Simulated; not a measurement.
# Run report: Zr₂Au, geometry relaxation

- system: Zr₂Au (I4/mmm, 6 atoms in the cell)
- method: DFT PBEsol, scalar-relativistic, plane waves, PAW, no spin polarisation

The structure derives from an entry of the Crystallography Open Database. It belongs to a series of runs on one base structure; here: strain along c alone, the other axes held, atoms relaxed: -4.5 %.

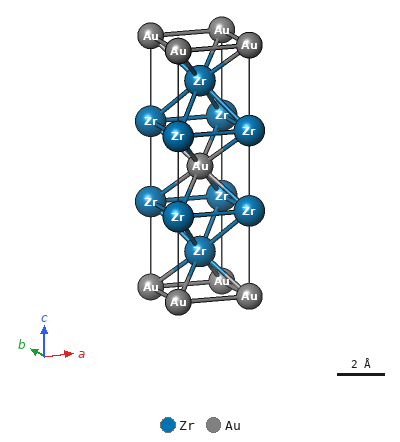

The structure as given in the input (ball-and-stick view of the cell of the calculation, seen slightly off an axis). An atom can appear more than once, as a periodic image.

The input:
```yaml
crystal:
  lattice:
    - [3.2656266337, 0.0, 0.0]
    - [0.0, 3.2656266337, 0.0]
    - [0.0, 0.0, 11.0130735512]
  atoms:
    - { symbol: Zr, position: [0.0, 0.0, 0.3401161746] }
    - { symbol: Zr, position: [0.5, 0.5, 0.1598838254] }
    - { symbol: Zr, position: [0.5, 0.5, 0.8401161746] }
    - { symbol: Zr, position: [0.0, 0.0, 0.6598838254] }
    - { symbol: Au, position: [0.0, 0.0, 0.0] }
    - { symbol: Au, position: [0.5, 0.5, 0.5] }
basis:
  ecutwfc: 420
kpoints:
  mp_grid: { grid: [12, 12, 4] }
hamiltonian:
  xc: pbesol
scf:
  occupations: { method: gaussian, width: 0.1 }
output:
  forces: true
  stress: true
  eigenvalues: true
  write_density: true
  write_potential: true
  elf: true
  volumetric_format: npy
relax:
  adjacent_minimum: "off"
  f_tol: 0.008
  max_steps: 40
```

Hardware: 1 thread of Arm Neoverse V1, 24 GiB of memory available, shared host.

Run as:
```bash
dft run input.yaml --threads 1 --pin off --max-ram 2560MiB --backend cpu --events-out ev --progress --plain --runs-dir out
```

The program's output:
```
Warning: output.stress: scf.convergence.dr2_threshold = 6.4e-8 eV (the default of a walk held to its f_tol) is looser than the 6e-10 eV advised for a printed stress (1e-10 eV for each atom of the cell: 6). What an SCF threshold leaves in a stress goes as its square root, and in the free energy as the threshold itself, and one threshold admits the most on a small cell: of the crystals measured, under no hybrid functional and no lock of the moments, on runs that ended without the residual-converged pass, on stresses that held no estimate of that error, the worst erred by over 100 MPa in a component at 1e-7 eV an atom and by under 5 at 1e-10. Every solve of this run answers to scf.convergence.dr2_threshold, and the tensor of one is reported: a single SCF on the reported geometry and on this run's grids (its basis.xc_grid and basis.ecutrho_ratio typed), with scf.convergence.dr2_threshold at 6e-10 eV or tighter, prints it and tightens no other solve. Else set scf.convergence.dr2_threshold to 6e-10 eV or tighter. The threshold is an SCF's pass mark: one that does not reach it within its budget of iterations ends unconverged, or closes short of it on a stop that the run arms, and scf.convergence.dr2_threshold's page says what that costs each kind of run
Engine: dft, aarch64-unknown-linux-gnu
Pseudopotentials: kind: paw
Pseudopotential: Zr, paw, valence charge 12, recommended cutoff 420 eV (normal), Zr.paw
Pseudopotential: Au, paw, valence charge 19, recommended cutoff 420 eV (normal), Au.paw
Functional definition: PBEsol
  exchange = pbesol_x
  correlation = pbesol_c
Crystal: 6 atoms, lattice volume = 117.447 Å³
Basis set: ecut = 420 eV, 2309 PW (Γ), exchange–correlation on 48×48×150 points (8 copies of the dense FFT grid, shifted against one another)
Bands: 52, of which v1, the nominal top of the filled ones, is band 43 counted from 1 (42 counted from 0)
Symmetry: 32 space group operations
Space group: I4/mmm (ITA 139), of the structure as read, at distance tolerance 4.9e-5 Å
k-points: 84 of 576
Non-local potential: Zr, projectors of the file, l = 0: 3, l = 1: 2, l = 2: 2, l = 3: 2
Non-local potential: Au, projectors of the file, l = 0: 3, l = 1: 2, l = 2: 2, l = 3: 1
PAW form: soft (Blöchl's): semilocal exchange-correlation on the pseudo side does not see the compensation charge
PAW frozen core: Zr, regenerated for the run's functional, and the local potential with it (the file was generated under x = pbe(κ = 0.804, μ = 0.2195149727645171), c = pbe(β = 0.06672455060314922))
PAW frozen core: Au, regenerated for the run's functional, and the local potential with it (the file was generated under x = pbe(κ = 0.804, μ = 0.2195149727645171), c = pbe(β = 0.06672455060314922))
PAW one-centre angular grid: Zr, 590 points (default); XC on 64 Gauss nodes
PAW one-centre angular grid: Au, 590 points (default); XC on 64 Gauss nodes
Initial density: superposition of atomic densities (neutral atoms: chi_scale 0, normalization atom), corrected by the library's trained network
Initial wavefunctions: pseudopotential atomic-orbital guess
Functional: x = pbesol(κ = 0.804, μ = 0.12345679012345678), c = pbesol(β = 0.046)
SCF iter   1: F=—  HF=-42531.239169 eV  |F-HF|=—  |Δ(HF+E_count)|=         —  Δρ=6.28e-3  dr2=3.97e-2  ethr=1.77e-3  ⟨swp⟩=4.8  Hψ=13310  notcnv=0
preconditioner: auto → Kerker (q_TF=auto, 2.590 Å⁻¹)  [metal: Δε(μ)=0.012 eV  Ē_g=5.393 eV  σ=0.100 eV  W_gap=0.07  n_scr=36 (ndim 8)  ℏωp=21.1 eV  f_vac=0.000  D(μ)=3.11/eV (n_scr^D=18)]
SCF iter   2: F=—  HF=-42531.236230 eV  |F-HF|=—  |Δ(HF+E_count)|=   2.94e-3  Δρ=3.64e-3  dr2=1.74e-2  ethr=4.61e-5  ⟨swp⟩=1.8  Hψ=5666  notcnv=0
SCF iter   3: F=—  HF=-42531.233254 eV  |F-HF|=—  |Δ(HF+E_count)|=   2.98e-3  Δρ=5.89e-4  dr2=4.93e-4  ethr=2.03e-5  ⟨swp⟩=2.4  Hψ=5925  notcnv=0
SCF iter   4: F=—  HF=-42531.233157 eV  |F-HF|=—  |Δ(HF+E_count)|=   9.72e-5  Δρ=2.32e-4  dr2=5.40e-5  ethr=5.73e-7  ⟨swp⟩=2.0  Hψ=5768  notcnv=0
SCF iter   5: F=—  HF=-42531.233148 eV  |F-HF|=—  |Δ(HF+E_count)|=   9.03e-6  Δρ=3.98e-5  dr2=1.91e-6  ethr=6.28e-8  ⟨swp⟩=3.0  Hψ=6796  notcnv=0
SCF iter   6: F=-42531.233147 eV  HF=-42531.233148 eV  |F-HF|=1.85e-8  |Δ(HF+E_count)|=   3.05e-7  Δρ=9.13e-6  dr2=7.34e-8  ethr=1.86e-9  ⟨swp⟩=11.8  Hψ=30065  notcnv=0
SCF 1 converged in 6 iterations: F = -42531.233147 eV  dr2 = 7.34e-8
  greatest PAW one-centre occupation: 1.001 electrons in one spin orbital (limit 2), on the Au atom at site 5 (counted from 0), in its partial waves of l = 0
relax step   1: F+E_penalty+E_count = -42531.23314750 eV  Δ(F+E_penalty+E_count) = +0.000e0 eV  max|allowed force component| = 1.775e-2 eV/Å  Δτ_max = 0.0000 Å  (6 SCF iters, dr2 threshold 1.60e-6 eV, accepted)
Initial density: handed on by an earlier stage of this run
Initial wavefunctions: those handed on with the density
iter 1 solved again at ethr=1.69e-6 eV; its pass at ethr=3.10e-3 eV (dr2=1.45e-3 eV) is discarded
SCF iter   1: F=—  HF=-42531.233148 eV  |F-HF|=—  |Δ(HF+E_count)|=         —  Δρ=4.85e-4  dr2=1.44e-3  ethr=1.69e-6  ⟨swp⟩=1.2  Hψ=10782  notcnv=0  defer=6
preconditioner: auto → Kerker (q_TF=auto, 2.590 Å⁻¹)  [metal: Δε(μ)=0.036 eV  Ē_g=5.355 eV  σ=0.100 eV  W_gap=0.20  n_scr=36 (ndim 8)  ℏωp=21.1 eV  f_vac=0.000  D(μ)=3.07/eV (n_scr^D=18)]
SCF iter   2: F=—  HF=-42531.232973 eV  |F-HF|=—  |Δ(HF+E_count)|=   1.74e-4  Δρ=3.04e-4  dr2=5.93e-4  ethr=1.67e-6  ⟨swp⟩=1.0  Hψ=4176  notcnv=0  defer=6
SCF iter   3: F=—  HF=-42531.232840 eV  |F-HF|=—  |Δ(HF+E_count)|=   1.33e-4  Δρ=5.79e-5  dr2=1.01e-5  ethr=6.90e-7  ⟨swp⟩=2.1  Hψ=5465  notcnv=0  defer=6
SCF iter   4: F=—  HF=-42531.232835 eV  |F-HF|=—  |Δ(HF+E_count)|=   5.40e-6  Δρ=2.30e-5  dr2=4.99e-7  ethr=1.18e-8  ⟨swp⟩=2.0  Hψ=5618  notcnv=0  defer=6
SCF iter   5: F=-42531.232835 eV  HF=-42531.232835 eV  |F-HF|=1.54e-8  |Δ(HF+E_count)|=   1.12e-7  Δρ=3.80e-6  dr2=2.76e-8  ethr=7.44e-11  ⟨swp⟩=11.3  Hψ=27382  notcnv=0
SCF 2 converged in 5 iterations: F = -42531.232835 eV  dr2 = 2.76e-8
relax step   2: F+E_penalty+E_count = -42531.23283478 eV  Δ(F+E_penalty+E_count) = +3.127e-4 eV  max|allowed force component| = 5.508e-2 eV/Å  Δτ_max = 0.0042 Å  (5 SCF iters, rejected (line search))
SCF iter   1: F=—  HF=-42531.233358 eV  |F-HF|=—  |Δ(HF+E_count)|=         —  Δρ=3.67e-4  dr2=8.25e-4  ethr=9.55e-6  ⟨swp⟩=2.0  Hψ=6605  notcnv=0  defer=4
preconditioner: auto → Kerker (q_TF=auto, 2.590 Å⁻¹)  [metal: Δε(μ)=0.006 eV  Ē_g=5.373 eV  σ=0.100 eV  W_gap=0.03  n_scr=36 (ndim 8)  ℏωp=21.1 eV  f_vac=0.000  D(μ)=3.14/eV (n_scr^D=18)]
SCF iter   2: F=—  HF=-42531.233263 eV  |F-HF|=—  |Δ(HF+E_count)|=   9.55e-5  Δρ=2.28e-4  dr2=3.32e-4  ethr=9.59e-7  ⟨swp⟩=1.0  Hψ=5041  notcnv=0  defer=3
SCF iter   3: F=—  HF=-42531.233188 eV  |F-HF|=—  |Δ(HF+E_count)|=   7.49e-5  Δρ=4.71e-5  dr2=7.89e-6  ethr=3.86e-7  ⟨swp⟩=2.1  Hψ=5094  notcnv=0  defer=3
SCF iter   4: F=—  HF=-42531.233184 eV  |F-HF|=—  |Δ(HF+E_count)|=   3.95e-6  Δρ=1.82e-5  dr2=3.02e-7  ethr=9.17e-9  ⟨swp⟩=2.0  Hψ=5680  notcnv=0  defer=3
SCF iter   5: F=-42531.233184 eV  HF=-42531.233184 eV  |F-HF|=5.14e-9  |Δ(HF+E_count)|=   6.53e-8  Δρ=2.78e-6  dr2=1.15e-8  ethr=7.44e-11  ⟨swp⟩=10.7  Hψ=26566  notcnv=0
SCF 3 converged in 5 iterations: F = -42531.233184 eV  dr2 = 1.15e-8
relax step   3: F+E_penalty+E_count = -42531.23318392 eV  Δ(F+E_penalty+E_count) = -3.643e-5 eV  max|allowed force component| = 3.120e-5 eV/Å  Δτ_max = 0.0010 Å  (5 SCF iters, accepted)
```

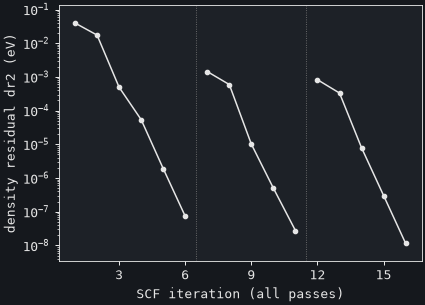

Convergence of the self-consistent field: density residual dr2 against the SCF iteration. The dotted lines part the SCF passes of the relaxation: geometry steps, rejected trials and re-solves on a re-selected basis. The passes take 6, 5 and 5 iterations.

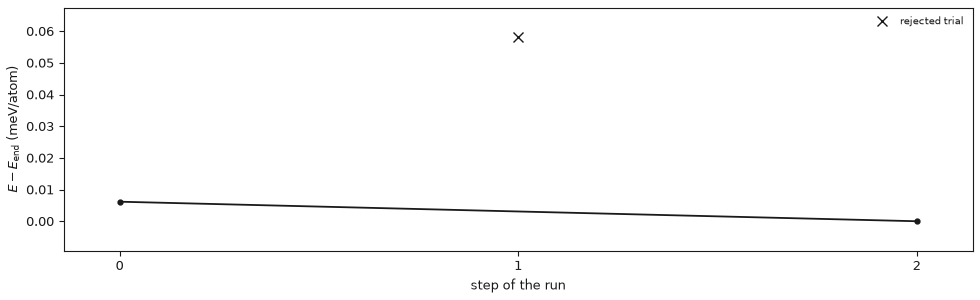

Progress of the relaxation, step by step (the first geometry is step 0 here and step 1 in the log). After 2 geometry steps the energy has fallen by next to nothing (0.0 meV per atom). The largest force component goes from 0.018 to under 0.0001 eV/Å. The line search rejected the trial step at point 1 (counted from 0) and went back. The atoms keep their places (all moves are under 0.005 Å). The lattice vectors keep their values. The space group stays I4/mmm (No. 139). (Atoms are counted from 1 in the order of the input.)

```
SCF converged after 5 iterations
Free energy (F): -42531.233184 eV
Harris-Foulkes:  -42531.233184 eV  (|F-HF|=5.14e-9)
Internal energy: -42531.217498 eV  (E = F + TS)
E sigma→0 (E₀):  -42531.225341 eV
Entropy (-TS):   -0.015686 eV (-2.614 meV/atom)
Fermi energy:    17.456235 eV
--- Per-component energies (eV) ---
  E_band       = -804.938526
  E_kinetic    = 2550.755473
  E_local      = -6676.674710  (includes V_loc(G=0)·N_el)
  E_nonlocal   = 475.010221
  E_hartree    = 2608.037122
  E_xc         = -1101.535574
  E_vxc        = -1319.219027  (∫ρ·V_xc dr)
  E_paw        = -30729.203802  (= ΣΔE_a)
  E_vpaw       = -1050.888732  (= ΣTr[D̂ρ^β])
  E_aug_tail   = 0.002782  (compensation charges beyond the density's cutoff)
  E_ewald      = -9658.890849
  E_core_change = 1.281840  (= ΣΔE_core)
  E_smearing   = -0.015686  (= −TS)
  E_closure    = -0.000000  (closes the sum)
  Σ components = -42531.233184   (vs F -42531.233184, Δ=0.00e0)
--- Forces (eV/Å), atoms counted from 1 ---
  atom   1  Zr     0.00000000     0.00000000     0.00003120
  atom   2  Zr    -0.00000000     0.00000000    -0.00003120
  atom   3  Zr     0.00000000     0.00000000     0.00003120
  atom   4  Zr    -0.00000000     0.00000000    -0.00003120
  atom   5  Au     0.00000000     0.00000000     0.00000000
  atom   6  Au     0.00000000    -0.00000000     0.00000000
  max |Σ_I F_I| component: 1.30e-18 eV/Å
--- Stress (GPa, compression-positive) ---
        6.165018      -0.000000       0.000000
       -0.000000       6.165018       0.000000
        0.000000       0.000000       7.651740
  P = ⅓ Tr σ = 6.6606 GPa (66.606 kbar)
--- Band table (eV; the first three rows and the last of 84) ---
  k-point 0: bands = ["-89.1440", "-89.1440", "-40.5239", "-40.5239", "-40.5239", "-40.5239", "-40.4645", "-40.4645", "-31.3805", "-31.3703", "-31.2111", "-31.2007", "-9.7695", "-9.6378", "-9.3326", "-9.3326", "-9.3287", "-9.3287", "-9.2157", "-9.0704", "-9.0068", "-9.0068", "-9.0024", "-9.0024", "9.3863", "10.0900", "11.0035", "11.0731", "11.4955", "11.5621", "12.5193", "12.5193", "12.5309", "12.5309", "12.6976", "12.8494", "12.8580", "14.0826", "15.2717", "15.8702", "16.8795", "17.2792", "17.5681", "18.1108", "18.1108", "18.2956", "19.0858", "19.0858", "19.8322", "19.8322", "20.0927", "20.2128"]
  k-point 1: bands = ["-89.1440", "-89.1440", "-40.5239", "-40.5239", "-40.5239", "-40.5239", "-40.4645", "-40.4645", "-31.3791", "-31.3719", "-31.2095", "-31.2021", "-9.7538", "-9.6621", "-9.3320", "-9.3320", "-9.3293", "-9.3293", "-9.1894", "-9.0881", "-9.0062", "-9.0062", "-9.0030", "-9.0030", "9.4715", "9.9646", "11.0134", "11.0626", "11.4679", "11.5337", "12.5210", "12.5210", "12.5292", "12.5292", "12.8506", "12.8568", "12.9579", "13.9161", "15.3424", "15.7574", "16.9125", "17.1834", "17.6992", "18.1914", "18.1914", "18.2054", "18.7939", "18.7939", "20.1978", "20.2469", "20.2556", "20.2556"]
  k-point 2: bands = ["-89.1440", "-89.1440", "-40.5239", "-40.5239", "-40.5239", "-40.5239", "-40.4645", "-40.4645", "-31.3756", "-31.3756", "-31.2057", "-31.2057", "-9.7120", "-9.7120", "-9.3306", "-9.3306", "-9.3306", "-9.3306", "-9.1347", "-9.1347", "-9.0046", "-9.0046", "-9.0046", "-9.0046", "9.6983", "9.6983", "11.0376", "11.0376", "11.4796", "11.4796", "12.5251", "12.5251", "12.5251", "12.5251", "12.8537", "12.8537", "13.4764", "13.4764", "15.5309", "15.5309", "17.0186", "17.0186", "17.9708", "17.9708", "18.4280", "18.4280", "18.4280", "18.4280", "20.3361", "20.3361", "20.4999", "20.4999"]
  k-point 83: bands = ["-89.1430", "-89.1430", "-40.5470", "-40.5470", "-40.5470", "-40.5470", "-40.4596", "-40.4596", "-31.2179", "-31.2179", "-31.2100", "-31.2100", "-9.8166", "-9.8166", "-9.8166", "-9.8166", "-9.3852", "-9.3852", "-9.3132", "-9.3132", "-9.3132", "-9.3132", "-9.2666", "-9.2666", "11.1203", "11.1203", "11.6762", "11.6762", "11.6762", "11.6762", "11.7967", "11.7967", "13.7168", "13.7168", "14.7850", "14.7850", "15.0577", "15.0577", "15.3333", "15.3333", "15.3333", "15.3333", "17.8156", "17.8156", "17.8156", "17.8156", "20.1239", "20.1239", "20.1606", "20.1606", "22.5446", "22.5446"]
--- Relaxed structure (3 steps of the walk, 2 accepted, 0 SCFs on fresh bases) ---
  F+E_penalty+E_count = -42531.23318392 eV   max|allowed force component| = 3.120e-5 eV/Å
  atoms:
    - { symbol: Zr, position: [-3.83957133353137e-38, 0.0, 0.3400231319891532] }
    - { symbol: Zr, position: [0.5, 0.5, 0.1599768680108468] }
    - { symbol: Zr, position: [0.5, 0.5, 0.8400231319891531] }
    - { symbol: Zr, position: [-9.598928333828428e-39, 0.0, 0.6599768680108468] }
    - { symbol: Au, position: [4.799464166914212e-38, 5.759357000297054e-38, 0.0] }
    - { symbol: Au, position: [0.5, 0.5, 0.49999999999999994] }
```

Trajectory as extended XYZ (Å, eV, eV/Å), 3 frames, from step=1 to step=3:
```
6
Lattice="3.2656 0.0000 0.0000 0.0000 3.2656 0.0000 0.0000 0.0000 11.0131" Properties=species:S:1:pos:R:3:forces:R:3 step=1 energy=-42531.23315
Zr    0.0000    0.0000    3.7457    0.0000   0.0000  -0.0178
Zr    1.6328    1.6328    1.7608    0.0000   0.0000   0.0178
Zr    1.6328    1.6328    9.2523    0.0000   0.0000  -0.0178
Zr    0.0000    0.0000    7.2673    0.0000   0.0000   0.0178
Au    0.0000    0.0000    0.0000    0.0000   0.0000   0.0000
Au    1.6328    1.6328    5.5065    0.0000   0.0000   0.0000
6
Lattice="3.2656 0.0000 0.0000 0.0000 3.2656 0.0000 0.0000 0.0000 11.0131" Properties=species:S:1:pos:R:3:forces:R:3 step=2 energy=-42531.23284 accepted=F
Zr    0.0000    0.0000    3.7415    0.0000   0.0000   0.0551
Zr    1.6328    1.6328    1.7650    0.0000   0.0000  -0.0551
Zr    1.6328    1.6328    9.2481    0.0000   0.0000   0.0551
Zr    0.0000    0.0000    7.2715    0.0000   0.0000  -0.0551
Au    0.0000    0.0000    0.0000    0.0000   0.0000   0.0000
Au    1.6328    1.6328    5.5065    0.0000   0.0000   0.0000
6
Lattice="3.2656 0.0000 0.0000 0.0000 3.2656 0.0000 0.0000 0.0000 11.0131" Properties=species:S:1:pos:R:3:forces:R:3 step=3 energy=-42531.23318
Zr    0.0000    0.0000    3.7447    0.0000   0.0000   0.0000
Zr    1.6328    1.6328    1.7618    0.0000   0.0000   0.0000
Zr    1.6328    1.6328    9.2512    0.0000   0.0000   0.0000
Zr    0.0000    0.0000    7.2684    0.0000   0.0000   0.0000
Au    0.0000    0.0000    0.0000    0.0000   0.0000   0.0000
Au    1.6328    1.6328    5.5065    0.0000   0.0000   0.0000
```

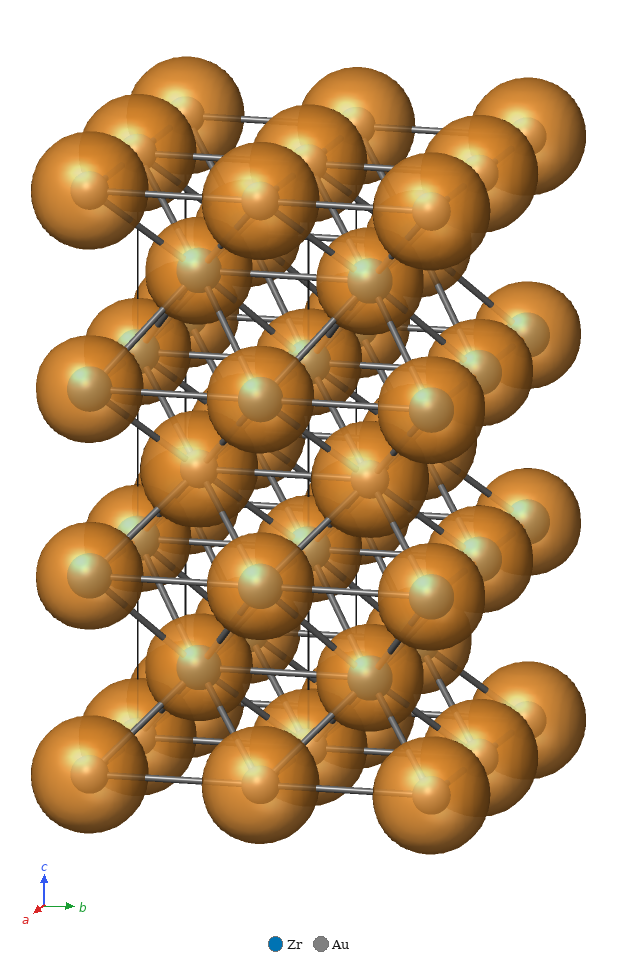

Isosurface of the valence pseudo-density at 0.6 e/Å³ (orange), seen slightly off an axis. Sticks mark near contacts. The outline is the cell set on symmetry axes. At this value the density breaks into separate islands; it holds about 75 % of the electrons treated as valence (semicore included). It is pinched off along the Zr–Au (2.90 Å), Zr–Zr (3.04 Å), Au–Au (3.27 Å) and Zr–Zr (3.27 Å) contacts. On the grid the lowest density along these lines, outside the cores, is 0.26 e/Å³ (Zr–Au, 2.90 Å), 0.2 e/Å³ (Zr–Zr, 3.04 Å), 0.2 e/Å³ (Au–Au, 3.27 Å) and 0.17 e/Å³ (Zr–Zr, 3.27 Å). The plotted fields are those of the smooth pseudo-waves, so they aren't physical inside the PAW spheres.

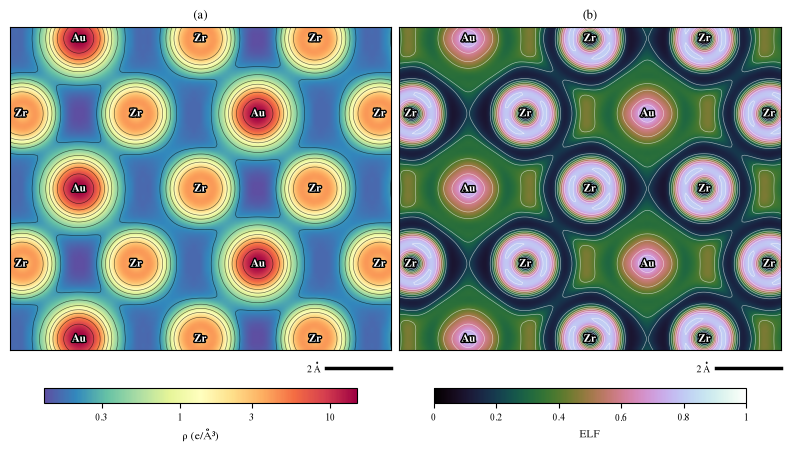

(a) valence pseudo-density; (b) electron localisation function on the (11̄0) plane of the conventional cell. The section cuts through Zr and Au sites. Zr–Zr (3.04 Å): ρ at the midpoint is about 0.2 e/Å³; the ELF is about 0.20 at the midpoint; no localised pair between them. Away from the nuclei the density in this plane falls to 0.12 e/Å³ at its lowest. The strong features right at Zr and Au lie inside the PAW spheres (semicore, d or f shells) and say nothing about bonding.

Results in brief:

```tsv
quantity	value
outcome	converged
space group (tolerance 0.01 Å)	I4/mmm (139)
electrons treated	86
free energy	−42531.2332 eV
Fermi energy	17.456 eV
gap on the k-point mesh	none (metallic)
pressure	6.66 GPa
final volume	117.45 Å³
largest force (length of the vector) at the end	under 0.001 eV/Å
final cell	a = 3.266 Å, b = 3.266 Å, c = 11.013 Å, α = 90.00°, β = 90.00°, γ = 90.00°
wall time	91 s
peak memory	0.63 GiB
```

Remarks:

Warnings of the run: the SCF threshold is looser than advised for the printed stress. Spin–orbit coupling is left out, which matters for Au. The cell is under a pressure of 6.7 GPa at this level, so it is not at its volume of zero pressure.
